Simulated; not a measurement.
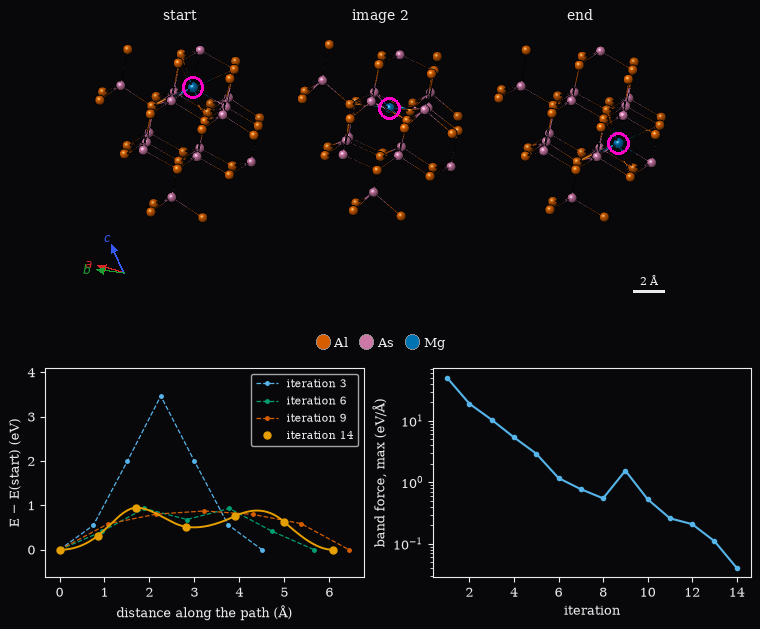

A nudged-elastic-band calculation for a defect cell of composition MgAl8As8 (cell charge +2) (17 atoms in the cell). Images are numbered from 0 (start) to 6 (end). The plot follows the band through its iterations. The picture is a ball-and-stick view of the atoms within 6.2 Å of the middle of the path, seen from a free direction. The moving atom is ringed, with any periodic copies. Bonds to atoms that aren't drawn are left out.

All numbers below come from DFT PBEsol, scalar-relativistic, plane waves, PAW.

Input
```yaml
crystal:
  lattice:
    - [0.0, 5.675801601, -5.675801601]
    - [5.675801601, 5.675801601, 0.0]
    - [5.675801601, 0.0, -5.675801601]
  atoms:
    - { symbol: Al, position: [0.4919003094, 0.0111488432, 0.4919136335] }
    - { symbol: Al, position: [0.5019041866, 0.5011193032, 0.5018003422] }
    - { symbol: Al, position: [0.0113633659, 0.0112073757, 0.4917577733] }
    - { symbol: Al, position: [0.0113778195, 0.4918094786, 0.4917029419] }
    - { symbol: Al, position: [0.4917724163, 0.0111957648, 0.011332456] }
    - { symbol: Al, position: [0.4917169911, 0.491836642, 0.0113475012] }
    - { symbol: Al, position: [0.0013518568, 0.0017556676, 0.0014043641] }
    - { symbol: Al, position: [0.0114138041, 0.4916925127, 0.0113942671] }
    - { symbol: As, position: [0.1249561693, 0.1249165217, 0.1249467061] }
    - { symbol: As, position: [0.1249197085, 0.6314373858, 0.1249109739] }
    - { symbol: As, position: [0.6310764546, 0.1250089915, 0.1250532939] }
    - { symbol: As, position: [0.6246998795, 0.6247621476, 0.1319458987] }
    - { symbol: As, position: [0.1250438307, 0.1249910085, 0.6311227352] }
    - { symbol: As, position: [0.1320375485, 0.6247302251, 0.6246734716] }
    - { symbol: As, position: [0.6249262534, 0.1313460551, 0.6249320681] }
    - { symbol: As, position: [0.6248584272, 0.6248987267, 0.6248654848] }
    - { symbol: Mg, position: [0.7520793709, 0.7509271137, 0.7519202571] }
total_charge: 2
basis:
  ecutwfc: 420
  xc_grid: 2
kpoints:
  mp_grid: { grid: [2, 2, 2], shift: [0.0, 0.0, 0.0] }
hamiltonian:
  xc: pbesol
scf:
  occupations: { method: gaussian, width: 0.02 }
output:
  forces: true
neb:
  images: 5
  f_tol: 0.05
  max_iterations: 70
  order_check: false
  final_atoms:
    - { symbol: Al, position: [0.4917724163, 0.0111957648, 0.511332456] }
    - { symbol: Al, position: [0.4917169911, 0.491836642, 0.5113475012] }
    - { symbol: Al, position: [0.0013518568, 0.0017556676, 0.5014043641] }
    - { symbol: Al, position: [0.0114138041, 0.4916925127, 0.5113942671] }
    - { symbol: Al, position: [0.4919003094, 0.0111488432, -0.0080863665] }
    - { symbol: Al, position: [0.5019041866, 0.5011193032, 0.0018003422] }
    - { symbol: Al, position: [0.0113633659, 0.0112073757, -0.0082422267] }
    - { symbol: Al, position: [0.0113778195, 0.4918094786, -0.0082970581] }
    - { symbol: As, position: [0.1250438307, 0.1249910085, 0.1311227352] }
    - { symbol: As, position: [0.1320375485, 0.6247302251, 0.1246734716] }
    - { symbol: As, position: [0.6249262534, 0.1313460551, 0.1249320681] }
    - { symbol: As, position: [0.6248584272, 0.6248987267, 0.1248654848] }
    - { symbol: As, position: [0.1249561693, 0.1249165217, 0.6249467061] }
    - { symbol: As, position: [0.1249197085, 0.6314373858, 0.6249109739] }
    - { symbol: As, position: [0.6310764546, 0.1250089915, 0.6250532939] }
    - { symbol: As, position: [0.6246998795, 0.6247621476, 0.6319458987] }
    - { symbol: Mg, position: [0.7520793709, 0.7509271137, 0.2519202571] }
```

Command:
```bash
dft run input.yaml --threads 4 --pin off --max-ram 8192MiB --backend cpu --events-out ev --progress --plain --runs-dir out
```

Question: Did the band converge, and can the barrier be trusted?

Answer: The run is converged, with reservations. The band converged in 14 iterations. The largest component of the band force went from 50 to 0.041 eV/Å. The climbing image converged on the top of the path. Its curvatures weren't checked. The first iteration put the highest image at 18.85 eV. The two ends have the same energy, and the highest point, image 2, lies 0.95 eV above the start. The profile has 2 maxima (images 2, 4) with a dip at image 3 (+0.52 eV), so the process runs in steps.

Limits of the set-up: the periodic images lie only 8.0 Å apart, so the values are limited by the cell's size; the cell is charged, on a uniform background, and energies carry no finite-size correction.

The run took 5.8 min on 4 threads of Arm Neoverse V2 (shared host), peak memory 2.1 GiB.
